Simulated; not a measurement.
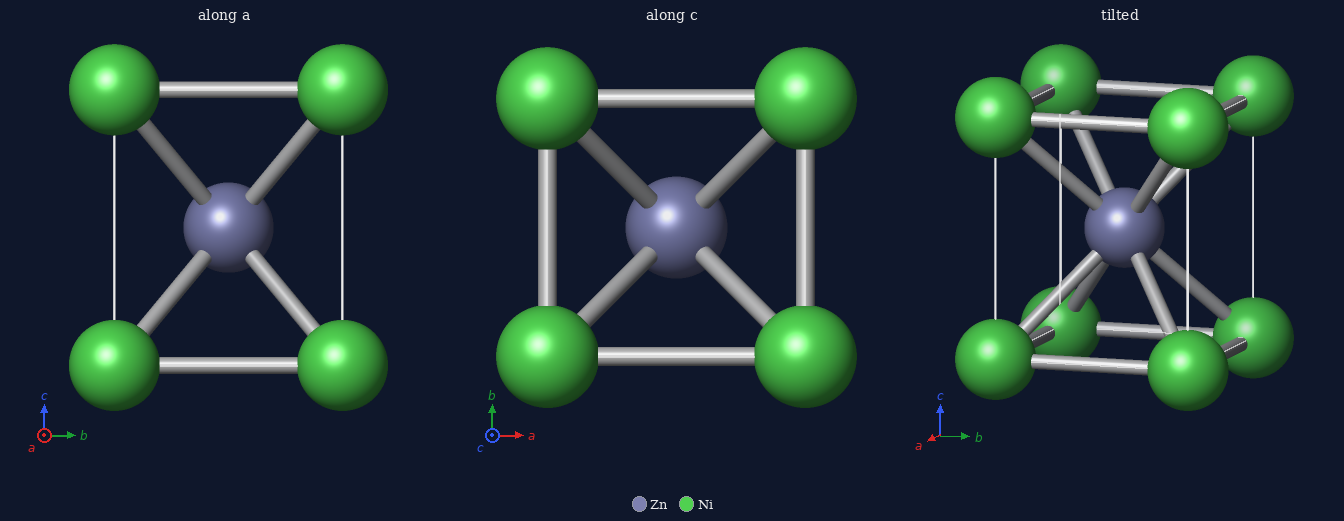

The structure above is drawn in ball-and-stick style and viewed along the a axis, along the c axis and slightly off an axis. The conventional unit cell is drawn as a box.

Bond cut-offs: Ni–Ni up to 2.89 Å, Ni–Zn up to 2.83 Å, Zn–Zn up to 2.89 Å (cut-off distances).

> Which compound is drawn?

ZnNi. The cell holds 1 Zn, 1 Ni, counting shared atoms by their share.

> What kind of lattice is this?

Primitive tetragonal.

> Identify the space group.

P4/mmm (No. 123), with Zn on 1d and Ni on 1a.

> Give the prototype.

CuAu (L1₀) type.

> In how many dimensions do the bonds extend?

The bonds build a three-dimensional framework.

The initial geometry was a structure as deposited in the Crystallography Open Database. Earlier steps of the study may have refined or changed the cell and positions. A calculation with the program used it as input.

At this level of theory the cell isn't at rest (stretched, at -8 GPa), so its distances can differ from those at equilibrium, the more so the softer the solid.

Timing: the PBEsol single point behind this (2 atoms in its input) needed 38 s on one thread (processor not recorded). The program was a development build.
